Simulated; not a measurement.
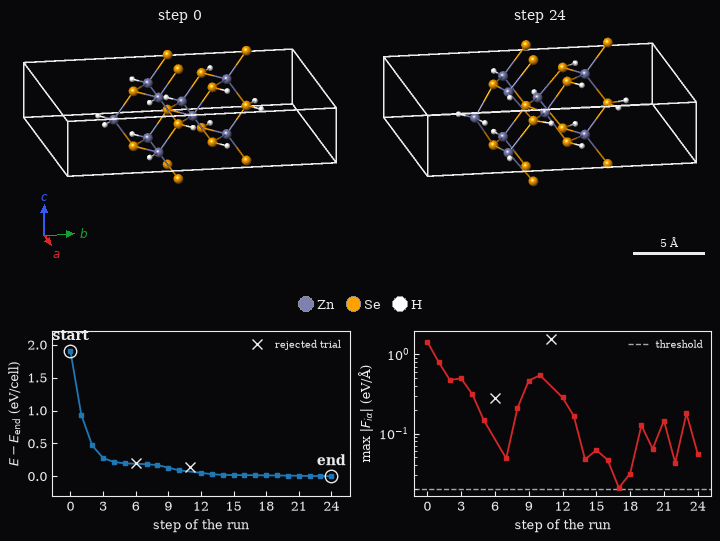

First and last geometry of a relaxation of a wire of composition Zn3H5Se3, with the history of the run. The picture is a ball-and-stick view of the cell of the calculation, with the vacuum cut short (origin shifted), seen slightly off an axis.

Case: wire along [1 1 0], 12 atoms a period, capped with H.

These are results of an electronic-structure code, DFT PBE, scalar-relativistic, plane waves, PAW, not measurements.

Input file:
```yaml
crystal:
  lattice:
    - [17.6, 0.0, 0.0]
    - [0.0, 21.1, 0.0]
    - [0.0, 0.0, 4.05302313]
  atoms:
    - { symbol: Zn, position: [0.5575713513, 0.5350509026, 0.0] }
    - { symbol: Zn, position: [0.5575713513, 0.2633997046, 0.0] }
    - { symbol: Se, position: [0.5575713513, 0.6029637022, 0.5] }
    - { symbol: Se, position: [0.5575713513, 0.3313125041, 0.5] }
    - { symbol: Zn, position: [0.4424286487, 0.6708765017, 0.5] }
    - { symbol: Zn, position: [0.4424286487, 0.3992253036, 0.5] }
    - { symbol: Se, position: [0.6727140538, 0.4671381031, 0.0] }
    - { symbol: Zn, position: [0.6727140538, 0.3992253036, 0.5] }
    - { symbol: Se, position: [0.4424286487, 0.7387893012, 0.0] }
    - { symbol: Se, position: [0.4424286487, 0.4671381031, 0.0] }
    - { symbol: Zn, position: [0.3272859462, 0.5350509026, 0.0] }
    - { symbol: Se, position: [0.3272859462, 0.6029637022, 0.5] }
    - { symbol: H, position: [0.6294787206, 0.220987718, 0.0] }
    - { symbol: H, position: [0.4856639819, 0.220987718, 0.0] }
    - { symbol: H, position: [0.6257673725, 0.643186683, 0.5] }
    - { symbol: H, position: [0.3705212794, 0.356813317, 0.5] }
    - { symbol: H, position: [0.7409100751, 0.507361084, 0.0] }
    - { symbol: H, position: [0.7446214232, 0.356813317, 0.5] }
    - { symbol: H, position: [0.51062467, 0.779012282, 0.0] }
    - { symbol: H, position: [0.3742326275, 0.779012282, 0.0] }
    - { symbol: H, position: [0.2553785768, 0.492638916, 0.0] }
    - { symbol: H, position: [0.2590899249, 0.643186683, 0.5] }
basis:
  ecutwfc: 420
kpoints:
  mp_grid: { grid: [1, 1, 8] }
hamiltonian:
  xc: pbe
scf:
  occupations: { method: gaussian, width: 0.05 }
output:
  forces: true
  stress: true
  eigenvalues: true
  populations: true
  write_density: true
  write_potential: true
  elf: true
  volumetric_format: npy
relax:
  adjacent_minimum: "off"
  f_tol: 0.02
  max_steps: 45
  cell: { fix: [a, b, alpha, beta, gamma], stress_tol: 0.03 }
```

Command:
```bash
dft run input.yaml --threads 4 --pin off --max-ram 11264MiB --backend cpu --events-out ev --progress --plain --runs-dir out
```

Q: What do the curves and the structures tell?

A: The run was cut off at its time limit before the relaxation converged, so the last structure is only a point on the way. The largest move relative to the centre of the atoms is that of H13, 1.46 Å. By element the largest moves are H 1.46 Å, Zn 0.74 Å, Se 0.38 Å. Along the periodic axis the drawn cell goes c 4.053 → 4.482 Å (+10.6 %). Among the contacts that change: Se7–Zn8 2.482 → 2.911 Å, Zn11–Se12 2.482 → 2.870 Å, Zn5–Se9 2.482 → 2.784 Å, Zn1–Se3 2.482 → 2.750 Å. Bond angles that change, for instance: H13–Zn2–H14 109.5° → 157.6°, Se4–Zn8–H18 109.5° → 157.5°, Se10–Zn11–H21 109.5° → 150.6°. The energy falls by 1.905 eV per cell of the calculation in 22 accepted moves (24 points after the start). Largest force component: 1.4 eV/Å at the start, 0.055 eV/Å at the end. The line search rejected the trial steps at points 6, 11 of the run, counted from 0.

Cost: the PBE cell relaxation behind this (22 atoms in its input) was stopped at its time limit after 27 min of wall time on 4 threads of Arm Neoverse V2, with a peak memory of 3.4 GiB. The host was shared with other jobs. The program was a development build.
